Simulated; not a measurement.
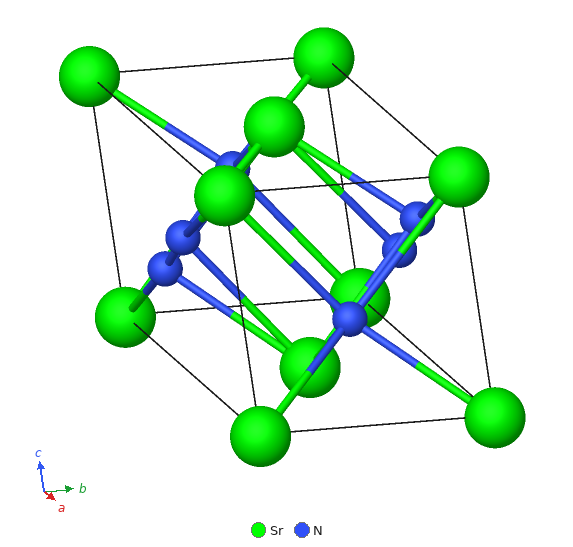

The crystal in a ball-and-stick representation, seen slightly off an axis. The box is the conventional unit cell; atoms on or close to its faces, edges and corners are drawn wherever they repeat.

Unit-cell dimensions: a = 7.26 Å, b = 3.78 Å, c = 3.87 Å, α = 90.00°, β = 119.89°, γ = 90.00°.

Treated as bonds: N–N up to 1.65 Å, N–Sr up to 3.20 Å (cut-off distances).

Read off the composition.

Answer. SrN$_{2}$. The cell holds 2 Sr, 4 N, counting shared atoms by their share.

Which of the Bravais lattices applies?

Answer. Base-centred monoclinic.

Determine the space group.

Answer. Cm (No. 8), with Sr on 2a, N on 2a and N on 2a.

What is the topology of the bonding, in broad terms?

Answer. With all bonds counted the structure is a three-dimensional framework. Leaving out the bonds to Sr, what remains is separate N2 groups.

It goes back to a structure as deposited in the Crystallography Open Database. The cell was then strained or its atoms displaced on purpose. It was set up as input for a calculation with the program.

The PBE single point behind this (3 atoms in its input) was stopped at its time limit after 2 min of wall time on one thread (processor not recorded). Launch command: `dft run input.yaml --threads 1 --pin off --max-ram 1331MiB --backend cpu --events-out ev --progress --plain --runs-dir out`. The program was a development build.
